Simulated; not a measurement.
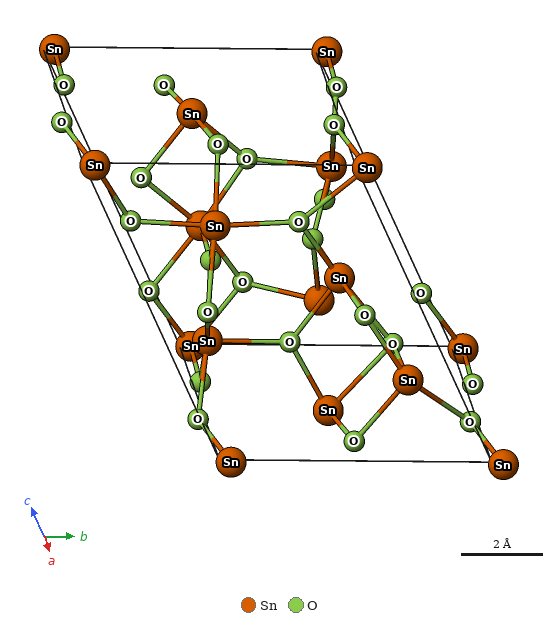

Fig. 1: The input geometry (ball-and-stick view of the cell of the calculation, seen at an oblique angle). An atom can appear more than once, as a periodic image.

Geometry relaxation, with input and output: Sn₉O₁₆ (charge +2) (part 1 of 3)

The run: geometry relaxation of Sn₉O₁₆ (defect cell, 25 atoms in the cell, total charge +2). Method and program: DFT PBE, scalar-relativistic, plane waves, PAW, no spin polarisation.

The structure derives from a Materials Project entry. It belongs to a series of runs on one base structure; here: Sn interstitial, charge +2, atoms relaxed at the host's cell.

**Input**
```yaml
crystal:
  lattice:
    - [-4.8271903414, -4.8271903414, 0.0]
    - [4.8271903414, -4.8271903414, 0.0]
    - [0.0, 4.8271903414, 6.4763045005]
  atoms:
    - { symbol: Sn, position: [0.2357329597, 0.6017565223, 0.2437654078] }
    - { symbol: Sn, position: [0.3703282243, 0.8797791034, 0.7491400914] }
    - { symbol: Sn, position: [0.5948665171, 0.1384714461, 0.2437728783] }
    - { symbol: Sn, position: [0.8649690398, 0.3744237384, 0.7384212812] }
    - { symbol: Sn, position: [-0.0044757369, 0.0393423438, -0.0096441497] }
    - { symbol: Sn, position: [0.2489502597, 0.292764039, 0.4971881953] }
    - { symbol: Sn, position: [0.4762315777, 0.4604393889, -0.0348600654] }
    - { symbol: Sn, position: [0.7548477581, 0.7391017298, 0.5224105826] }
    - { symbol: O, position: [0.0852368083, 0.3442893379, 0.2437678952] }
    - { symbol: O, position: [0.3260058408, 0.5797991555, 0.7553364471] }
    - { symbol: O, position: [0.603979754, 0.8173555179, 0.2434434592] }
    - { symbol: O, position: [0.8144439966, 0.0682474408, 0.7322181674] }
    - { symbol: O, position: [0.1614512158, 0.9867660635, 0.2407095374] }
    - { symbol: O, position: [0.3868427548, 0.1608829439, 0.7123576058] }
    - { symbol: O, position: [0.5996337829, 0.4407768288, 0.2437758362] }
    - { symbol: O, position: [0.918254772, 0.6923028297, 0.77517965] }
    - { symbol: O, position: [0.1756028266, 0.3920392926, -0.0573085381] }
    - { symbol: O, position: [0.4766670601, 0.6931160575, 0.5448465122] }
    - { symbol: O, position: [0.7007137959, -0.0236901416, 0.0191462651] }
    - { symbol: O, position: [0.9295469426, 0.2035474574, 0.4707360999] }
    - { symbol: O, position: [0.7720889077, 0.5181878236, -0.0228361677] }
    - { symbol: O, position: [0.0393204221, 0.7834080463, 0.5084703448] }
    - { symbol: O, position: [0.2976542086, 0.0289024986, -0.0116227192] }
    - { symbol: O, position: [0.5530644947, 0.2843055137, 0.4991750254] }
    - { symbol: Sn, position: [0.9090320159, 0.8266882853, 0.239697377] }
  host:
    lattice:
      - [4.8271903414, 0.0, 0.0]
      - [0.0, 4.8271903414, 0.0]
      - [0.0, 0.0, 3.2381522502]
    atoms:
      - { symbol: Sn, position: [0.5, 0.5, 0.5] }
      - { symbol: Sn, position: [0.0, 0.0, 0.0] }
      - { symbol: O, position: [0.1934234768, 0.8065765232, 0.5] }
      - { symbol: O, position: [0.8065765232, 0.1934234768, 0.5] }
      - { symbol: O, position: [0.3065765232, 0.3065765232, 0.0] }
      - { symbol: O, position: [0.6934234768, 0.6934234768, 0.0] }
total_charge: 2
basis:
  ecutwfc: 420
  xc_grid: 2
kpoints:
  mp_grid: { grid: [3, 3, 3], shift: [0.0, 0.0, 0.0] }
hamiltonian:
  xc: pbe
scf:
  occupations: { method: gaussian, width: 0.01 }
output:
  forces: true
  stress: false
  eigenvalues: true
  charged_corrections:
    defect_position: [0.8125, 0.8125, 0.125]
    epsilon: [[14.0248, 0.0, 0.0], [0.0, 14.0248, 0.0], [0.0, 0.0, 10.8937]]
  write_density: true
  write_potential: true
  elf: true
  volumetric_format: npy
relax:
  adjacent_minimum: "off"
  f_tol: 0.025
  max_steps: 45
```

Hardware: 4 threads of AMD EPYC (Zen 5), 160 GiB of memory available, shared host.

Command:
```bash
dft run input.yaml --threads 4 --pin off --max-ram 10240MiB --backend cpu --events-out ev --progress --plain --runs-dir out
```

**What the program printed**
```
Engine: dft, x86_64-unknown-linux-gnu
Pseudopotentials: kind: paw
Pseudopotential: Sn, paw, valence charge 14, recommended cutoff 420 eV (normal), Sn.paw
Pseudopotential: O, paw, valence charge 6, recommended cutoff 420 eV (normal), O.paw
Functional definition: PBE
  parameter kappa = 0.804
  parameter beta = 0.06672455060314922
  exchange = pbe_x(kappa = kappa, mu = beta*pi^2/3)
  correlation = pbe_c(beta = beta)
Crystal: 25 atoms, lattice volume = 301.819 Å³
Basis set: ecut = 420 eV, 5921 PW (Γ), exchange–correlation on 96×96×108 points (8 copies of the dense FFT grid, shifted against one another)
Bands: 135, of which v1, the nominal top of the filled ones, is band 110 counted from 1 (109 counted from 0)
Symmetry: 1 space group operations
Space group: P1 (ITA 1), of the structure as read, at distance tolerance 6.7e-5 Å
k-points: 14 of 27 (time reversal used)
Non-local potential: Sn, projectors of the file, l = 0: 2, l = 1: 2, l = 2: 2, l = 3: 2
Non-local potential: O, projectors of the file, l = 0: 2, l = 1: 2, l = 2: 1
PAW form: soft (Blöchl's): semilocal exchange-correlation on the pseudo side does not see the compensation charge
PAW one-centre angular grid: Sn, 590 points (default); XC on 64 Gauss nodes
PAW one-centre angular grid: O, 110 points (default); XC on 64 Gauss nodes
Initial density: superposition of atomic densities (neutral atoms scaled as one to the charged cell's electrons: chi_scale 0, normalization atom), corrected by the library's trained network
Initial wavefunctions: pseudopotential atomic-orbital guess
Functional: x = pbe(κ = 0.804, μ = 0.2195149727645171), c = pbe(β = 0.06672455060314922)
SCF iter   1: F=—  HF=-63315.323097 eV  |F-HF|=—  |Δ(HF+E_count)|=         —  Δρ=2.27e-2  dr2=1.22e0  ethr=1.77e-3  ⟨swp⟩=5.9  Hψ=7427  notcnv=0  defer=77
preconditioner: auto → Resta (q_TF=auto, 2.588 Å⁻¹)  ε∞=3.7  [insulator: Δε(μ)=0.675 eV  Ē_g=19.453 eV  σ=0.010 eV  W_gap=1.00  n_scr=84 (ndim 8)  ℏωp=31.7 eV  f_vac=0.029  D(μ)=0.00/eV (n_scr^D=0)  ε∞_Penn≈3.7]
SCF iter   2: F=—  HF=-63314.861428 eV  |F-HF|=—  |Δ(HF+E_count)|=   4.62e-1  Δρ=9.01e-3  dr2=2.20e-1  ethr=5.55e-4  ⟨swp⟩=2.1  Hψ=3283  notcnv=0  defer=232
SCF iter   3: F=—  HF=-63314.762081 eV  |F-HF|=—  |Δ(HF+E_count)|=   9.93e-2  Δρ=3.55e-3  dr2=4.05e-2  ethr=1.00e-4  ⟨swp⟩=2.1  Hψ=3318  notcnv=0  defer=232
SCF iter   4: F=—  HF=-63314.749779 eV  |F-HF|=—  |Δ(HF+E_count)|=   1.23e-2  Δρ=1.51e-3  dr2=6.93e-3  ethr=1.84e-5  ⟨swp⟩=2.0  Hψ=2615  notcnv=0  defer=232
SCF iter   5: F=—  HF=-63314.748437 eV  |F-HF|=—  |Δ(HF+E_count)|=   1.34e-3  Δρ=6.18e-4  dr2=1.18e-3  ethr=3.15e-6  ⟨swp⟩=2.0  Hψ=2662  notcnv=0  defer=232
SCF iter   6: F=—  HF=-63314.748379 eV  |F-HF|=—  |Δ(HF+E_count)|=   5.78e-5  Δρ=2.09e-4  dr2=1.47e-4  ethr=5.37e-7  ⟨swp⟩=2.1  Hψ=2539  notcnv=0  defer=232
SCF iter   7: F=—  HF=-63314.748467 eV  |F-HF|=—  |Δ(HF+E_count)|=   8.78e-5  Δρ=1.60e-4  dr2=7.07e-5  ethr=6.70e-8  ⟨swp⟩=2.0  Hψ=2615  notcnv=0  defer=232
SCF iter   8: F=-63314.748465 eV  HF=-63314.748461 eV  |F-HF|=4.29e-6  |Δ(HF+E_count)|=   5.62e-6  Δρ=3.08e-5  dr2=3.01e-6  ethr=7.10e-9  ⟨swp⟩=18.0  Hψ=18112  notcnv=0
SCF 1 converged in 8 iterations: F = -63314.748465 eV  dr2 = 3.01e-6
  greatest PAW one-centre occupation: 0.996 electrons in one spin orbital (limit 2), on the Sn atom at site 6 (counted from 0), in its partial waves of l = 2
relax step   1: F+E_penalty+E_count = -63314.74846529 eV  Δ(F+E_penalty+E_count) = +0.000e0 eV  max|allowed force component| = 7.341e-1 eV/Å  Δτ_max = 0.0000 Å  (8 SCF iters, dr2 threshold 1.56e-5 eV, accepted)
Initial density: handed on by an earlier stage of this run
Initial wavefunctions: those handed on with the density
iter 1 solved again at ethr=4.05e-5 eV; its pass at ethr=3.10e-3 eV (dr2=8.91e-2 eV) is discarded
SCF iter   1: F=—  HF=-63314.885346 eV  |F-HF|=—  |Δ(HF+E_count)|=         —  Δρ=7.21e-3  dr2=8.81e-2  ethr=4.05e-5  ⟨swp⟩=1.9  Hψ=6182  notcnv=0  defer=234
preconditioner: auto → Resta (q_TF=auto, 2.588 Å⁻¹)  ε∞=3.7  [insulator: Δε(μ)=0.659 eV  Ē_g=19.224 eV  σ=0.010 eV  W_gap=1.00  n_scr=84 (ndim 8)  ℏωp=31.7 eV  f_vac=0.034  D(μ)=0.00/eV (n_scr^D=0)  ε∞_Penn≈3.7]
SCF iter   2: F=—  HF=-63314.861686 eV  |F-HF|=—  |Δ(HF+E_count)|=   2.37e-2  Δρ=3.37e-3  dr2=1.59e-2  ethr=4.00e-5  ⟨swp⟩=2.9  Hψ=3332  notcnv=0  defer=234
SCF iter   3: F=—  HF=-63314.858638 eV  |F-HF|=—  |Δ(HF+E_count)|=   3.05e-3  Δρ=1.51e-3  dr2=4.70e-3  ethr=7.24e-6  ⟨swp⟩=2.0  Hψ=3312  notcnv=0  defer=234
SCF iter   4: F=—  HF=-63314.857938 eV  |F-HF|=—  |Δ(HF+E_count)|=   7.00e-4  Δρ=3.85e-4  dr2=3.63e-4  ethr=2.14e-6  ⟨swp⟩=2.0  Hψ=3312  notcnv=0  defer=234
SCF iter   5: F=—  HF=-63314.857963 eV  |F-HF|=—  |Δ(HF+E_count)|=   2.43e-5  Δρ=1.76e-4  dr2=8.22e-5  ethr=1.65e-7  ⟨swp⟩=2.0  Hψ=3184  notcnv=0  defer=234
SCF iter   6: F=-63314.857949 eV  HF=-63314.857953 eV  |F-HF|=3.94e-6  |Δ(HF+E_count)|=   1.00e-5  Δρ=6.22e-5  dr2=9.94e-6  ethr=1.53e-8  ⟨swp⟩=19.5  Hψ=19676  notcnv=0
SCF 2 converged in 6 iterations: F = -63314.857949 eV  dr2 = 9.94e-6
relax step   2: F+E_penalty+E_count = -63314.85794876 eV  Δ(F+E_penalty+E_count) = -1.095e-1 eV  max|allowed force component| = 2.587e-1 eV/Å  Δτ_max = 0.0757 Å  (6 SCF iters, dr2 threshold 3.37e-5 eV, accepted)
iter 1 solved again at ethr=3.74e-4 eV; its pass at ethr=3.10e-3 eV (dr2=8.23e-1 eV) is discarded
SCF iter   1: F=—  HF=-63315.090180 eV  |F-HF|=—  |Δ(HF+E_count)|=         —  Δρ=2.17e-2  dr2=8.32e-1  ethr=3.74e-4  ⟨swp⟩=1.3  Hψ=6994  notcnv=0  defer=245
preconditioner: auto → Resta (q_TF=auto, 2.588 Å⁻¹)  ε∞=3.7  [insulator: Δε(μ)=0.523 eV  Ē_g=19.320 eV  σ=0.010 eV  W_gap=1.00  n_scr=84 (ndim 8)  ℏωp=31.7 eV  f_vac=0.036  D(μ)=0.00/eV (n_scr^D=0)  ε∞_Penn≈3.7]
SCF iter   2: F=—  HF=-63314.835554 eV  |F-HF|=—  |Δ(HF+E_count)|=   2.55e-1  Δρ=9.66e-3  dr2=1.37e-1  ethr=3.74e-4  ⟨swp⟩=2.3  Hψ=3292  notcnv=0  defer=245
SCF iter   3: F=—  HF=-63314.808418 eV  |F-HF|=—  |Δ(HF+E_count)|=   2.71e-2  Δρ=3.89e-3  dr2=3.53e-2  ethr=6.21e-5  ⟨swp⟩=2.9  Hψ=3351  notcnv=0  defer=246
SCF iter   4: F=—  HF=-63314.803805 eV  |F-HF|=—  |Δ(HF+E_count)|=   4.61e-3  Δρ=1.24e-3  dr2=3.61e-3  ethr=1.60e-5  ⟨swp⟩=2.0  Hψ=2574  notcnv=0  defer=246
SCF iter   5: F=—  HF=-63314.804122 eV  |F-HF|=—  |Δ(HF+E_count)|=   3.17e-4  Δρ=4.65e-4  dr2=5.79e-4  ethr=1.64e-6  ⟨swp⟩=2.1  Hψ=2635  notcnv=0  defer=243
SCF iter   6: F=—  HF=-63314.804123 eV  |F-HF|=—  |Δ(HF+E_count)|=   1.16e-6  Δρ=2.40e-4  dr2=1.55e-4  ethr=2.63e-7  ⟨swp⟩=2.0  Hψ=2575  notcnv=0  defer=243
SCF iter   7: F=—  HF=-63314.804111 eV  |F-HF|=—  |Δ(HF+E_count)|=   1.20e-5  Δρ=4.80e-5  dr2=5.93e-6  ethr=7.06e-8  ⟨swp⟩=2.0  Hψ=2266  notcnv=0  defer=243
SCF iter   8: F=-63314.804115 eV  HF=-63314.804118 eV  |F-HF|=2.82e-6  |Δ(HF+E_count)|=   7.13e-6  Δρ=3.97e-5  dr2=4.11e-6  ethr=1.90e-9  ⟨swp⟩=18.9  Hψ=19763  notcnv=0
SCF 3 converged in 8 iterations: F = -63314.804115 eV  dr2 = 4.11e-6
  Residual-converged pass: ⟨swp⟩=1.0  Hψ=1946  notcnv=0  max |occ|·‖R‖ = 6.9e-9 eV (tolerance 1.0e-8 eV)  dr2=4.11e-6  dr2_onsite=3.32e-7  max |Δocc| = 4.9e-323
relax step   3: F+E_penalty+E_count = -63314.80411504 eV  Δ(F+E_penalty+E_count) = +5.383e-2 eV  max|allowed force component| = 7.216e-1 eV/Å  Δτ_max = 0.2000 Å  (8 SCF iters, dr2 threshold 4.18e-6 eV, rejected (line search))
SCF iter   1: F=—  HF=-63314.979880 eV  |F-HF|=—  |Δ(HF+E_count)|=         —  Δρ=1.05e-2  dr2=1.94e-1  ethr=1.00e-3  ⟨swp⟩=4.1  Hψ=4207  notcnv=0  defer=233
preconditioner: auto → Resta (q_TF=auto, 2.588 Å⁻¹)  ε∞=3.7  [insulator: Δε(μ)=0.590 eV  Ē_g=19.277 eV  σ=0.010 eV  W_gap=1.00  n_scr=84 (ndim 8)  ℏωp=31.7 eV  f_vac=0.036  D(μ)=0.00/eV (n_scr^D=0)  ε∞_Penn≈3.7]
SCF iter   2: F=—  HF=-63314.926056 eV  |F-HF|=—  |Δ(HF+E_count)|=   5.38e-2  Δρ=4.88e-3  dr2=3.33e-2  ethr=8.83e-5  ⟨swp⟩=2.8  Hψ=3315  notcnv=0  defer=246
SCF iter   3: F=—  HF=-63314.920188 eV  |F-HF|=—  |Δ(HF+E_count)|=   5.87e-3  Δρ=1.97e-3  dr2=9.08e-3  ethr=1.52e-5  ⟨swp⟩=2.7  Hψ=3317  notcnv=0  defer=246
SCF iter   4: F=—  HF=-63314.918912 eV  |F-HF|=—  |Δ(HF+E_count)|=   1.28e-3  Δρ=5.91e-4  dr2=8.45e-4  ethr=4.13e-6  ⟨swp⟩=2.0  Hψ=2490  notcnv=0  defer=246
SCF iter   5: F=—  HF=-63314.918973 eV  |F-HF|=—  |Δ(HF+E_count)|=   6.08e-5  Δρ=1.97e-4  dr2=1.12e-4  ethr=3.84e-7  ⟨swp⟩=2.0  Hψ=2320  notcnv=0  defer=246
SCF iter   6: F=—  HF=-63314.918978 eV  |F-HF|=—  |Δ(HF+E_count)|=   5.14e-6  Δρ=1.27e-4  dr2=4.33e-5  ethr=5.11e-8  ⟨swp⟩=2.0  Hψ=2547  notcnv=0  defer=246
SCF iter   7: F=—  HF=-63314.918880 eV  |F-HF|=—  |Δ(HF+E_count)|=   9.87e-5  Δρ=2.71e-5  dr2=1.74e-6  ethr=1.97e-8  ⟨swp⟩=2.0  Hψ=2405  notcnv=0  defer=246
SCF iter   8: F=—  HF=-63314.918882 eV  |F-HF|=—  |Δ(HF+E_count)|=   2.09e-6  Δρ=1.73e-5  dr2=8.29e-7  ethr=7.91e-10  ⟨swp⟩=2.0  Hψ=2624  notcnv=0  defer=246
SCF iter   9: F=—  HF=-63314.918882 eV  |F-HF|=—  |Δ(HF+E_count)|=   1.87e-7  Δρ=7.21e-6  dr2=1.49e-7  ethr=3.77e-10  ⟨swp⟩=2.0  Hψ=2526  notcnv=0  defer=246
SCF iter  10: F=-63314.918882 eV  HF=-63314.918882 eV  |F-HF|=8.31e-9  |Δ(HF+E_count)|=   2.16e-8  Δρ=1.56e-6  dr2=7.28e-9  ethr=4.55e-11  ⟨swp⟩=16.9  Hψ=13652  notcnv=0
SCF 4 converged in 10 iterations: F = -63314.918882 eV  dr2 = 7.28e-9
  greatest PAW one-centre occupation: 0.996 electrons in one spin orbital (limit 2), on the Sn atom at site 7 (counted from 0), in its partial waves of l = 2
relax step   4: F+E_penalty+E_count = -63314.91888190 eV  Δ(F+E_penalty+E_count) = -6.093e-2 eV  max|allowed force component| = 1.334e-1 eV/Å  Δτ_max = 0.0972 Å  (10 SCF iters, accepted)
SCF iter   1: F=—  HF=-63314.929564 eV  |F-HF|=—  |Δ(HF+E_count)|=         —  Δρ=8.68e-3  dr2=7.88e-2  ethr=5.99e-4  ⟨swp⟩=4.0  Hψ=3685  notcnv=0  defer=253
preconditioner: auto → Resta (q_TF=auto, 2.588 Å⁻¹)  ε∞=3.7  [insulator: Δε(μ)=0.588 eV  Ē_g=19.309 eV  σ=0.010 eV  W_gap=1.00  n_scr=84 (ndim 8)  ℏωp=31.7 eV  f_vac=0.036  D(μ)=0.00/eV (n_scr^D=0)  ε∞_Penn≈3.7]
SCF iter   2: F=—  HF=-63314.916557 eV  |F-HF|=—  |Δ(HF+E_count)|=   1.30e-2  Δρ=4.40e-3  dr2=2.01e-2  ethr=3.58e-5  ⟨swp⟩=3.0  Hψ=3821  notcnv=0  defer=253
SCF iter   3: F=—  HF=-63314.915200 eV  |F-HF|=—  |Δ(HF+E_count)|=   1.36e-3  Δρ=1.81e-3  dr2=8.48e-3  ethr=9.13e-6  ⟨swp⟩=2.2  Hψ=3238  notcnv=0  defer=253
SCF iter   4: F=—  HF=-63314.913721 eV  |F-HF|=—  |Δ(HF+E_count)|=   1.48e-3  Δρ=3.82e-4  dr2=4.31e-4  ethr=3.85e-6  ⟨swp⟩=2.0  Hψ=2569  notcnv=0  defer=253
SCF iter   5: F=—  HF=-63314.913645 eV  |F-HF|=—  |Δ(HF+E_count)|=   7.62e-5  Δρ=2.06e-4  dr2=1.11e-4  ethr=1.96e-7  ⟨swp⟩=2.0  Hψ=2522  notcnv=0  defer=253
SCF iter   6: F=—  HF=-63314.913641 eV  |F-HF|=—  |Δ(HF+E_count)|=   3.88e-6  Δρ=7.61e-5  dr2=1.12e-5  ethr=5.07e-8  ⟨swp⟩=2.1  Hψ=2432  notcnv=0  defer=253
SCF iter   7: F=-63314.913647 eV  HF=-63314.913647 eV  |F-HF|=7.84e-7  |Δ(HF+E_count)|=   5.45e-6  Δρ=2.55e-5  dr2=1.45e-6  ethr=1.00e-9  ⟨swp⟩=18.7  Hψ=18265  notcnv=0
SCF 5 converged in 7 iterations: F = -63314.913647 eV  dr2 = 1.45e-6
relax step   5: F+E_penalty+E_count = -63314.91364748 eV  Δ(F+E_penalty+E_count) = +5.234e-3 eV  max|allowed force component| = 1.713e-1 eV/Å  Δτ_max = 0.1000 Å  (7 SCF iters, dr2 threshold 2.21e-6 eV, rejected (line search))
SCF iter   1: F=—  HF=-63314.931902 eV  |F-HF|=—  |Δ(HF+E_count)|=         —  Δρ=4.93e-3  dr2=2.48e-2  ethr=1.14e-4  ⟨swp⟩=4.0  Hψ=3651  notcnv=0  defer=246
preconditioner: auto → Resta (q_TF=auto, 2.588 Å⁻¹)  ε∞=3.7  [insulator: Δε(μ)=0.603 eV  Ē_g=19.293 eV  σ=0.010 eV  W_gap=1.00  n_scr=84 (ndim 8)  ℏωp=31.7 eV  f_vac=0.036  D(μ)=0.00/eV (n_scr^D=0)  ε∞_Penn≈3.7]
SCF iter   2: F=—  HF=-63314.928185 eV  |F-HF|=—  |Δ(HF+E_count)|=   3.72e-3  Δρ=2.50e-3  dr2=6.51e-3  ethr=1.13e-5  ⟨swp⟩=3.0  Hψ=3827  notcnv=0  defer=246
SCF iter   3: F=—  HF=-63314.927789 eV  |F-HF|=—  |Δ(HF+E_count)|=   3.96e-4  Δρ=1.08e-3  dr2=2.83e-3  ethr=2.96e-6  ⟨swp⟩=2.1  Hψ=3051  notcnv=0  defer=246
SCF iter   4: F=—  HF=-63314.927283 eV  |F-HF|=—  |Δ(HF+E_count)|=   5.07e-4  Δρ=1.95e-4  dr2=1.15e-4  ethr=1.29e-6  ⟨swp⟩=2.0  Hψ=2532  notcnv=0  defer=246
SCF iter   5: F=—  HF=-63314.927292 eV  |F-HF|=—  |Δ(HF+E_count)|=   9.50e-6  Δρ=1.27e-4  dr2=4.24e-5  ethr=5.25e-8  ⟨swp⟩=2.0  Hψ=2531  notcnv=0  defer=246
SCF iter   6: F=—  HF=-63314.927192 eV  |F-HF|=—  |Δ(HF+E_count)|=   9.98e-5  Δρ=4.07e-5  dr2=3.17e-6  ethr=1.93e-8  ⟨swp⟩=2.1  Hψ=2432  notcnv=0  defer=246
SCF iter   7: F=—  HF=-63314.927194 eV  |F-HF|=—  |Δ(HF+E_count)|=   1.93e-6  Δρ=1.49e-5  dr2=5.24e-7  ethr=1.44e-9  ⟨swp⟩=2.0  Hψ=2656  notcnv=0  defer=246
SCF iter   8: F=—  HF=-63314.927195 eV  |F-HF|=—  |Δ(HF+E_count)|=   2.81e-7  Δρ=6.14e-6  dr2=1.02e-7  ethr=4.55e-11  ⟨swp⟩=17.4  Hψ=14733  notcnv=0
SCF iter   9: F=-63314.927195 eV  HF=-63314.927195 eV  |F-HF|=1.06e-8  |Δ(HF+E_count)|=   6.93e-8  Δρ=3.19e-6  dr2=2.87e-8  ethr=4.55e-11  ⟨swp⟩=9.0  Hψ=11443  notcnv=0
SCF 6 converged in 9 iterations: F = -63314.927195 eV  dr2 = 2.87e-8
```

Time and hardware: the PBE relaxation behind this (25 atoms in its input) took 65 s of wall time on 4 threads of AMD EPYC 9R45 (Zen 5). The machine was shared with other jobs. The program was a development build.
